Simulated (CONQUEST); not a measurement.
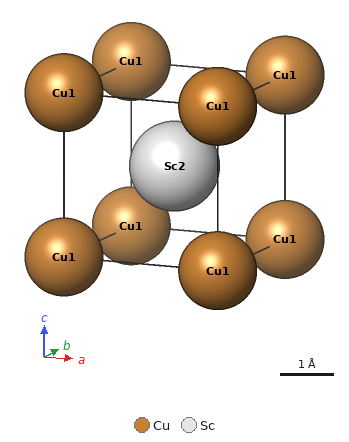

*The structure as given in the input (spheres-only view of the cell of the calculation, seen slightly off an axis; atoms are numbered from 1 in the order of the input).*

## ScCu: density-of-states run

ScCu (Pm-3m, 2 atoms in the cell), computed with Kohn-Sham DFT of a periodic cell, PBE with D2, PseudoDojo NC PBE, no spin polarisation (CONQUEST 1.3).

The structure derives from an entry of the Crystallography Open Database. It belongs to a series of runs on one base structure; here: volume scaled by 0.92.

### Log
```
Simulation cell dimensions:     5.9843 a0 x     5.9843 a0 x     5.9843 a0

      Atomic coordinates (a0)
         Atom         X         Y         Z  Species
            1    0.0000    0.0000    0.0000        1
            2    2.9921    2.9921    2.9921        2

         Monkhorst-Pack mesh:   6 x   6 x   6 gamma-centred
        This calculation includes non-local pseudopotentials,
         with a maximum core radius of      8.11966410

    Job title: ScCu
    Job to be run: static calculation

    Ground state search:
      Support functions represented with PAO basis
      1:1 PAO to SF mapping
      Non-spin-polarised electrons
      Solving for the K matrix using diagonalisation
      Using Fermi-Dirac smearing

    Integration grid size:     32 x   32 x   32

    Integration grid spacing:  0.187 a0 x 0.187 a0 x 0.187 a0

    Number of species:  2
    --------------------------------------------------------
    |   #  mass (au)  Charge (e)  SF Rad (a0)  NSF  Label  |
    --------------------------------------------------------
    |   1     63.550      19.000        7.480   10  Cu     |
    |   2     44.960      11.000        8.415   10  Sc     |
    --------------------------------------------------------
          SCF tolerance:                 0.00000100
          SCF iterations:               100

    The functional used will be GGA PBE96

           radial cut-off to be used is taken to be max PAO cut-off radius for this species:    7.116190

           greatest ang. mom. for making density from PAOs:  2

           radial cut-off to be used is taken to be max PAO cut-off radius for this species:    8.119664

           greatest ang. mom. for making density from PAOs:  2
    Minimum blocs/proc is      512. Maximum blocs/proc is      512
    set_atom_dens: In set_atomic_density, electrons :      30.000000000000
 matrix_size & matrix_size_padH =           20          20

    Screened ion int: energy:    -199.652693445525 Ha

    new_SC_potl: Starting.  Tolerance:  0.10000E-05

    PulayMixSC: Starting Pulay mixing, A_up =  0.500 A_dn =  0.500
    PulayMixSC: Spin non-polarised calculation.
          Harris-Foulkes Energy            :      -237.996375645294080 Ha
          GroundState Energy (E-(1/2)TS)   :      -237.996927510685339 Ha
          Free Energy (E-TS)               :      -237.997479376076598 Ha
          DFT Total Energy                 :      -237.582132289362590 Ha
          Total number of electrons        :        30.000000000000160
    PulayMixSC: Pulay iteration     1 residual:              0.90423E-02
          Harris-Foulkes Energy            :      -238.047606339145091 Ha
          GroundState Energy (E-(1/2)TS)   :      -238.047820828565960 Ha
          Free Energy (E-TS)               :      -238.048035317986802 Ha
          DFT Total Energy                 :      -237.860670859847716 Ha
          Total number of electrons        :        30.000012068829513
    PulayMixSC: Pulay iteration     2 residual:              0.55632E-02
          Harris-Foulkes Energy            :      -237.961162178275117 Ha
          GroundState Energy (E-(1/2)TS)   :      -237.961401722587851 Ha
          Free Energy (E-TS)               :      -237.961641266900614 Ha
          DFT Total Energy                 :      -237.921192565093349 Ha
          Total number of electrons        :        30.000013523152891
    PulayMixSC: Pulay iteration     3 residual:              0.26543E-02
          Harris-Foulkes Energy            :      -237.944738246007915 Ha
          GroundState Energy (E-(1/2)TS)   :      -237.944937630563430 Ha
          Free Energy (E-TS)               :      -237.945137015118945 Ha
          DFT Total Energy                 :      -237.942426618751227 Ha
          Total number of electrons        :        30.000018049210318
    PulayMixSC: Pulay iteration     4 residual:              0.66581E-03
          Harris-Foulkes Energy            :      -237.944435047008795 Ha
          GroundState Energy (E-(1/2)TS)   :      -237.944590302749731 Ha
          Free Energy (E-TS)               :      -237.944745558490638 Ha
          DFT Total Energy                 :      -237.943089067334085 Ha
          Total number of electrons        :        30.000024023065603
    PulayMixSC: Pulay iteration     5 residual:              0.50562E-03
          Harris-Foulkes Energy            :      -237.943992752658801 Ha
          GroundState Energy (E-(1/2)TS)   :      -237.944166225346237 Ha
          Free Energy (E-TS)               :      -237.944339698033644 Ha
          DFT Total Energy                 :      -237.943979895788885 Ha
          Total number of electrons        :        30.000024181751943
    PulayMixSC: Pulay iteration     6 residual:              0.53588E-04
          Harris-Foulkes Energy            :      -237.943991778012446 Ha
          GroundState Energy (E-(1/2)TS)   :      -237.944163682613805 Ha
          Free Energy (E-TS)               :      -237.944335587215193 Ha
          DFT Total Energy                 :      -237.943991729383328 Ha
          Total number of electrons        :        30.000023684502306
    PulayMixSC: Pulay iteration     7 residual:              0.34362E-05
          Harris-Foulkes Energy            :      -237.943992455788162 Ha
          GroundState Energy (E-(1/2)TS)   :      -237.944163955401052 Ha
          Free Energy (E-TS)               :      -237.944335455013970 Ha
          DFT Total Energy                 :      -237.943992164089423 Ha
          Total number of electrons        :        30.000023768312069
    PulayMixSC: Pulay iteration     8 residual:              0.75580E-05
          Harris-Foulkes Energy            :      -237.943991791562127 Ha
          GroundState Energy (E-(1/2)TS)   :      -237.944163610042580 Ha
          Free Energy (E-TS)               :      -237.944335428523033 Ha
          DFT Total Energy                 :      -237.943991781805124 Ha
          Total number of electrons        :        30.000022872225724
    PulayMixSC: Pulay iteration     9 residual:              0.13797E-05
          Harris-Foulkes Energy            :      -237.943992028690246 Ha
          GroundState Energy (E-(1/2)TS)   :      -237.944163798478542 Ha
          Free Energy (E-TS)               :      -237.944335568266837 Ha
          DFT Total Energy                 :      -237.943992028690673 Ha
          Total number of electrons        :        30.000022865957011
    PulayMixSC: Pulay iteration    10 residual:              0.15299E-07
    PulayMixSC: Reached SCF tolerance of  0.15299E-07 after     10 iterations
      | Number of electrons      =        30.000023
      |* band energy as 2Tr[K.H] =       -40.635585875426358 Ha
      |  screened ion-ion energy =      -199.652693445525159 Ha
      |  Ha correction           =         1.402654014331358 Ha
      |  XC correction           =         0.968785831183572 Ha
      | GS Energy as E-(1/2)TS   =      -237.944163798478542 Ha
      | Free Energy as E-TS      =      -237.944335568266837 Ha
      |* Harris-Foulkes energy   =      -237.943992028690246 Ha
      |* DFT total energy        =      -237.943992028690673 Ha
      |  estimated accuracy      =         0.000000000000426 Ha
    get_E_and_F: Change in energy during last step of electronic optimisation: -0.23713E-06

    BIBLIOGRAPHY: Please consider citing the following references in the conquest.bib file

    CONQUEST:         Bowler2002pt, Miyazaki2004, Nakata2020
    Basis:            Bowler2019
    DM:               Bowler:2006xr
    Pseudopotentials: Hamann2013, Bowler2019
    XC functional:    Perdew1996
```

### File coords.dat
```
    5.9842887274     0.0000000000     0.0000000000
    0.0000000000     5.9842887274     0.0000000000
    0.0000000000     0.0000000000     5.9842887274
2
  0.0000000000   0.0000000000   0.0000000000 1 T T T
  0.5000000000   0.5000000000   0.5000000000 2 T T T
```

### File PostProcessCQ.log
```
CONQUEST charge density conversion and STM image simulation

D. R. Bowler (UCL) and A. Nakata (NIMS)

  Creating projected density of states (pDOS); also generating DOS

  Calculating density of states (DOS)
    Reading k-points from eigenvalues file, not setting from input file
    Fermi level:     -0.15332 Ha   (=    -4.172 eV)
  Reading bands between   -0.100E+13Ha and    0.100E+13Ha
  Bands     1 to    20 were written out by CONQUEST
  DOS lower limit set by user:     -0.95330 Ha
  DOS upper limit set by user:      0.34670 Ha
  Sigma set by user:     0.002000 Ha
  Dividing DOS into   401 bins of width     0.003290 Ha
 iDOS_low is    7.9999999984000922
  DOS between      -0.961 Ha and Ef integrates to       13.998 electrons
  DOS between      -0.961 Ha and       0.355 Ha integrates to       23.978 electrons

  Calculating projected density of states (DOS)
    Resolving in l
    Producing pDOS for all atoms in cell
  Opening block file: hilbert_make_blk.dat
  Original run on        1 processors
  Results of integrating pDOS between      -0.961 and       0.355 Ha (electrons per atom).
       Atom       Total        l=0        l=1        l=2
          1      11.055      1.304      0.002      9.749
          2       2.943      1.056      0.044      1.844
  Integrated pDOS:      13.998 electrons
```

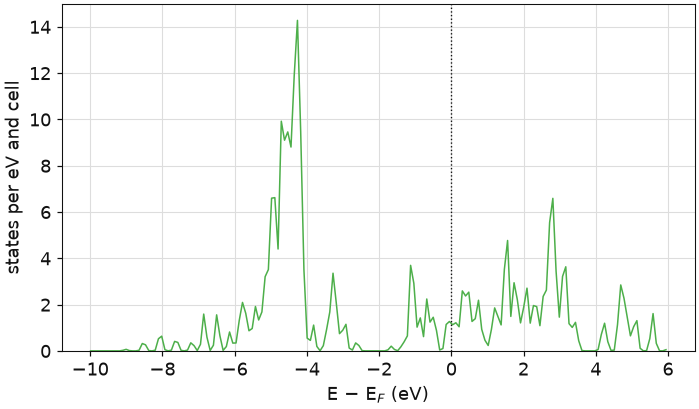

*Density of states from the levels on the mesh of the run, whose fine structure reflects that mesh, with energies from the Fermi level of the run.*

At the top of the window the curve may fall because the computed bands end.

This output came from the following input.

### The input
```
IO.Title ScCu
IO.Coordinates coords.dat
IO.FractionalAtomicCoords T
IO.Iprint 2
IO.Iprint_init 1
General.NumberOfSpecies 2
General.PseudopotentialType hamann
General.DFT_D2 T
AtomMove.TypeOfRun static
AtomMove.FullStress T
Grid.GridCutoff 100
DM.SolutionMethod diagon
Diag.MPMesh T
Diag.GammaCentred T
Diag.MPMeshX 6
Diag.MPMeshY 6
Diag.MPMeshZ 6
Diag.kT 0.00183747
minE.SCTolerance 1e-6
SC.MaxIters 100
IO.AtomChargeOutput T
IO.writeDOS T
IO.write_proj_DOS T
IO.DumpChargeDensity T
IO.DumpTotPot T
%block ChemicalSpeciesLabel
1 63.550 Cu
2 44.960 Sc
%endblock
```

Command:
```bash
Conquest, then PostProcessCQ with the Process lines added to Conquest_input
```

### Summary

- outcome: converged
- space group (tolerance 0.01 Å): Pm-3m (221)
- electrons treated: 30
- free energy: −6474.7952 eV
- Fermi energy of the self-consistent step: −4.172 eV
- gap on the k-point mesh: none (metallic)
- hardware: 1 thread of AMD EPYC (Zen 3), 16 GiB of memory available, shared host
- wall time: 25 s
- peak memory: 0.23 GiB

### Remarks

Points of doubt noted for this run: small atomic basis.
